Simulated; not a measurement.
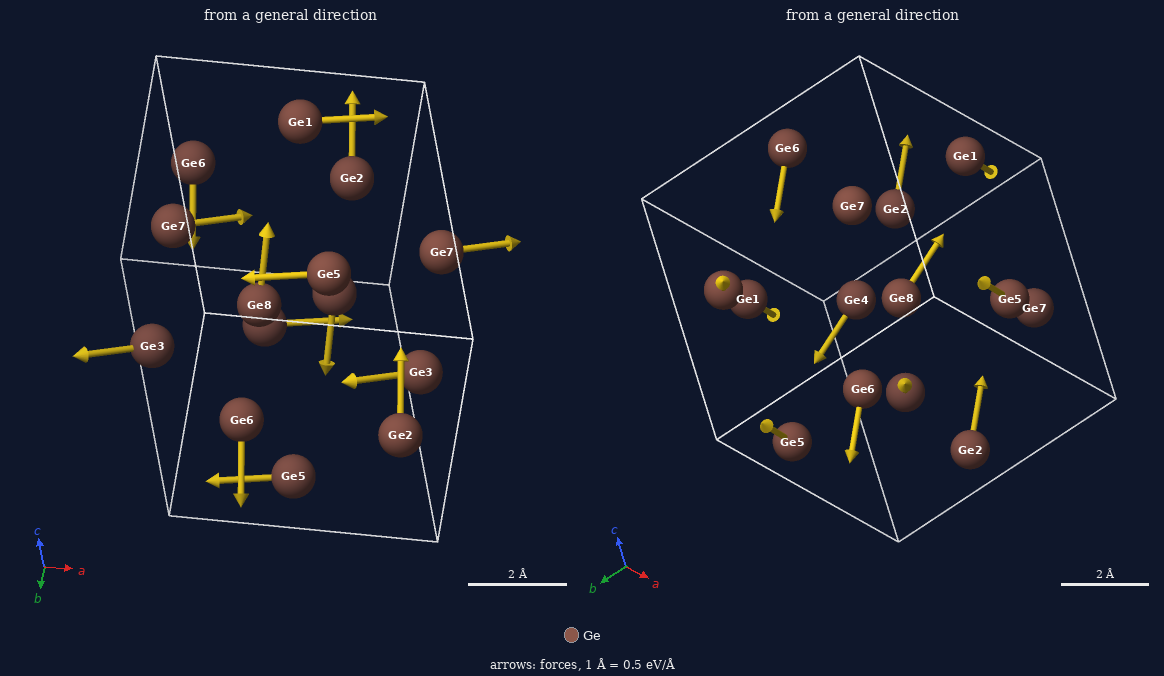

This spheres-only model is shown from two general directions. The wireframe shows the simulation cell. The arrows are the computed forces on the atoms.

System: Ge. Theory: DFT PBEsol, scalar-relativistic, plane waves, PAW. Numerical settings: E_cut = 420 eV, Brillouin-zone sampling on an 8×8×8 mesh, Gaussian smearing of 0.15 eV, no spin polarisation.

### Has this structure been optimised to equilibrium?

No. The atoms still feel forces of up to about 0.69 eV/Å, far above a usual threshold of 0.01 to 0.03 eV/Å.

The model was built from a structure listed in the Materials Project. The cell was then strained or its atoms displaced on purpose. A calculation with the program used it as input.

Run time: a run of the PBEsol single point behind this (8 atoms in its input) took 28 s of wall time on 2 threads of Arm Neoverse V2, with a peak memory of 0.96 GiB. The host was shared with other jobs. The program was a development build.
